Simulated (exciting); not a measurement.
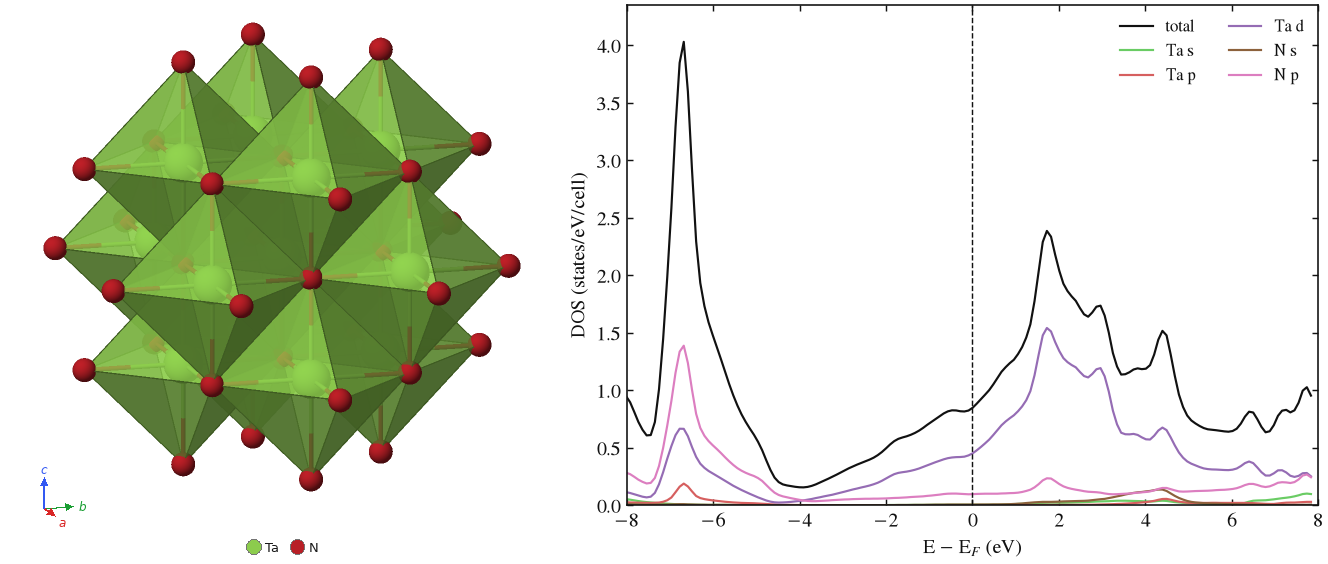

Density of states, beside the structure. Energies are counted from the Fermi level. The partial curves are projected inside the muffin-tin spheres; the rest of the total lies in parts that aren't drawn and between the spheres.

System: rocksalt TaN, space group Fm-3m (No. 225), 2 atoms in the primitive cell, volume scaled by a factor 1.08.

```cif
data_structure
_symmetry_space_group_name_H-M 'Fm-3m'
_symmetry_Int_Tables_number 225
_cell_length_a 4.4712
_cell_length_b 4.4712
_cell_length_c 4.4712
_cell_angle_alpha 90.000
_cell_angle_beta 90.000
_cell_angle_gamma 90.000
_cell_volume 89.39
loop_
_atom_site_label
_atom_site_type_symbol
_atom_site_symmetry_multiplicity
_atom_site_Wyckoff_symbol
_atom_site_fract_x
_atom_site_fract_y
_atom_site_fract_z
_atom_site_occupancy
Ta1 Ta 4 b 0.50000 0.00000 0.00000 1
N1 N 4 a 0.00000 0.00000 0.00000 1
```

Level of theory: revPBE, all-electron LAPW+lo, shipped species files, valence relativity iora*, no spin polarisation, no spin-orbit coupling, 10×10×10 k mesh in the self-consistent step, Gaussian smearing of 0.01 eV; code exciting.

### Metal or insulator, and how many states lie at the Fermi level?

It is a metal. The density of states at the Fermi level is about 0.86 per eV and cell (mean within 0.25 eV), or 0.43 per atom.

### Which states dominate at the Fermi level?

By projected weight, the states within 0.3 eV of the Fermi level are Ta d (79 %) and N p (17 %).

The density of states comes from the program's own step for it, whose mesh and broadening can differ from those of the self-consistent step. Spin-orbit coupling is left out, which matters for Ta. The usual form of TaN is the ε phase (P-62m).

Timing: the exciting run behind this (2 atoms in its input) took 2 min of wall time on one thread of AMD EPYC 7R43 (Zen 3). The host was shared, so the time is rough.
